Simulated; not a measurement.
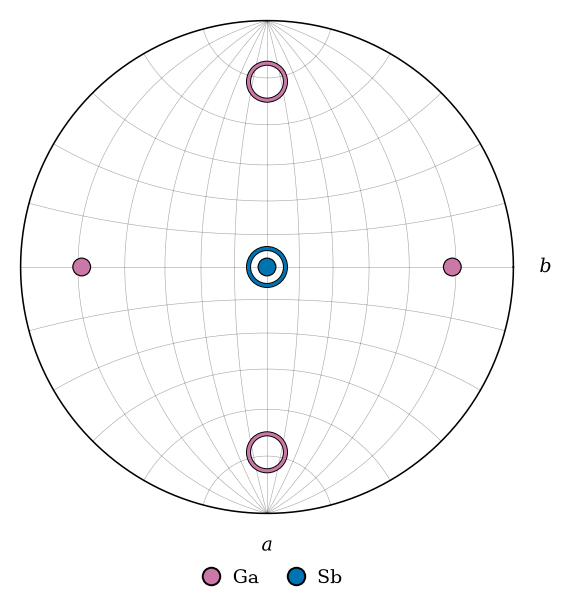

Crystal: GaSb, the input geometry of an electronic-structure calculation (not necessarily at equilibrium). Directions from one antimony atom at (0, 0, 0) to its bonded neighbours, in stereographic projection down c (filled: above the plane of the page or in it, open: below). Geometry calculated from the standardised cell; symmetry tolerance 0.002 Å.

Neighbours are counted up to 3.18 Å for Ga, 3.22 Å for Sb.

```
Ga Sb
1.0
     5.50687    0.00000    0.00000
     0.00000    5.50687    0.00000
     0.00000    0.00000    3.18141
Ga Sb
2 2
Direct
  0.00000 0.50000 0.25000
  0.50000 0.00000 0.75000
  0.00000 0.00000 0.00000
  0.50000 0.50000 0.50000
```

How many neighbours are there, and at what angles?

6: 4 Ga at 2.87 Å, 2 Sb at 3.18 Å. Angles between bonds: 74° (4×), 94° (4×), 106° (4×), 148° (2×), 180° (1×).

What is the site's symmetry in the crystal?

Point group -42m (D2d), order 8: one −4 axis, two twofold axes, two mirror planes. In I-4m2 (No. 119) this is Wyckoff position 2a.

The run behind this (2 atoms in its input, 2 SCF iterations) was stopped at its time limit after 34 s of wall time on one thread (processor not recorded). The program was a development build.
